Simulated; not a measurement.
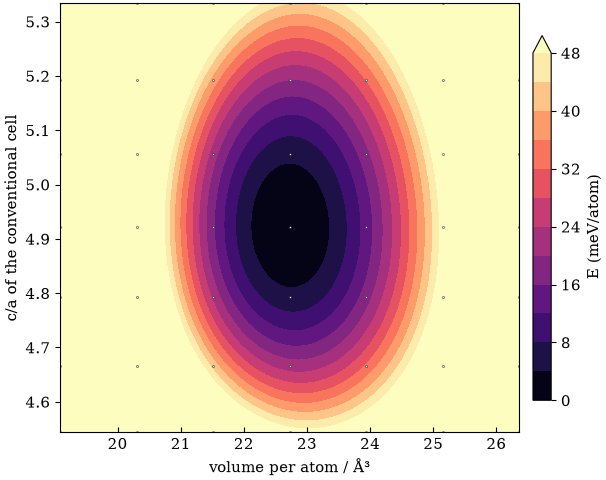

InGaP2 (R3m, No. 160; 4 atoms in the cell). 
- The energy is mapped over volume and the cell's shape.
- The first coordinate is: volume per atom; the second: c/a of the conventional cell.
- Nothing is relaxed (fractional coordinates fixed).
- The grid has 7 × 7 points.
- Points are written as (first, second).
- All energies are given in meV/atom relative to the lowest grid point.
- The band gap closes in part of the range.
- All numbers below come from DFT PBEsol, scalar-relativistic, plane waves, PAW. Settings: cutoff 420 eV, k-mesh 9×9×9, gaussian smearing 0.05 eV, no spin polarisation.

The picture shows filled contours, dots at the grid points, one colour for all values above the top of the scale. Between grid points the surface is interpolated.

Question: Where is the minimum, and how stiff is the well along each coordinate?

Answer: The interpolated minimum is at volume per atom ≈ 22.72 Å³, c/a of the conventional cell ≈ 4.923. The curvatures there are about 0.082 eV/(Å³)² and 2.4 eV, with a cross term of about 0.01 eV/Å³ (per cell of 4 atoms). Round the minimum the two coordinates are nearly uncoupled.

PAW datasets: the set soft_1.

Time and hardware: the run behind this (4 atoms in its input) took 5.6 min of wall time on one thread of AMD EPYC 9R45 (Zen 5). Launch command: `dft run input.yaml --threads 1 --pin off --max-ram 2048MiB --backend cpu --events-out ev --progress --plain --runs-dir out`. The host was shared with other jobs. The program was a development build.
